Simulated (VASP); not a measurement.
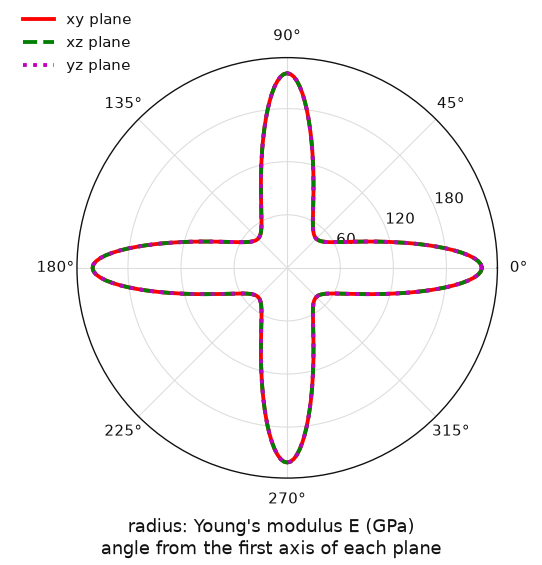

The figure shows the Young's modulus as a function of direction in the xy, xz and yz planes.

Calculation (VASP 6.6.1): plane-wave DFT, no spin polarisation; elastic constants in Voigt order on the axes of the given cell. Level: PBEsol.

### For which of these solids was it computed?
A. NbB₂, P6/mmm (No. 191), 9.1 Å³/atom
B. NaCl, Fm-3m (No. 225), 22.0 Å³/atom
C. YS, Fm-3m (No. 225), 20.3 Å³/atom

C, YS: E along x, y, z: 220, 220, 220 GPa. The others give: NaCl, E along x, y, z: 51.3, 51.3, 51.3 GPa; NbB₂, E along x, y, z: 524, 524, 334 GPa.

Cost: 3 timed runs behind this (inputs of 2 to 3 atoms) took 3.9 to 11 min of wall time each, on 1 to 4 MPI ranks of various AMD EPYC and Intel Xeon processors. The hosts were shared, so the times are rough.
